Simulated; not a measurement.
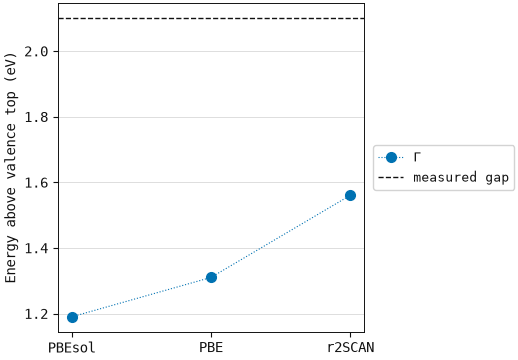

Lowest conduction level at Γ, counted from the valence-band top at Γ, by several methods on one cell of chalcopyrite-type ZnSiP2, space group I-42d, 8 atoms in the primitive cell; a = 5.373 Å, c = 10.460 Å (tetragonal axes). All runs are without spin-orbit coupling and carry no moments. The dashed line is the measured gap, 2.10 eV (arXiv:1506.05371).

How far does each method lie from the measured gap?

Answer. The misses are −0.91 eV for PBEsol, −0.79 eV for PBE and −0.54 eV for r2SCAN. r2SCAN is closest on these settings. The measured value also holds zero-point and thermal shifts, which these runs lack.

How do the methods rank at Γ?

Answer. From low to high: PBEsol 1.19, PBE 1.31, r2SCAN 1.56 eV.

| method | program | Γ (eV) |
| --- | --- | --- |
| PBEsol | unnamed code | 1.19 |
| PBE | unnamed code | 1.31 |
| r2SCAN | unnamed code | 1.56 |

Settings. PBEsol: built-in PAW, 5×5×5 k mesh, 420 eV cutoff, Fermi-Dirac smearing of 0.05 eV. PBE: built-in PAW, 7×7×7 k mesh, 420 eV cutoff, Fermi-Dirac smearing of 0.05 eV. r2SCAN: built-in PAW, 5×5×5 k mesh, 500 eV cutoff, Fermi-Dirac smearing of 0.05 eV.

These are three of the 9 methods that were run on this cell. LDA, GGA and most meta-GGA functionals understate gaps. The cell is a database's computed one. PBEsol and r2SCAN: the PAW data sets were made with another functional.

Wall-clock times with 8 atoms in the input, where recorded: r2SCAN band structure, 11 s on 4 threads of Intel Xeon 6975P-C (Granite Rapids); PBEsol band structure, 16 s on 4 threads of Arm Neoverse V1; PBE band structure, 32 s on 4 threads of Arm Neoverse V2. This isn't a like-for-like benchmark. The hosts were shared, and the program was a development build.
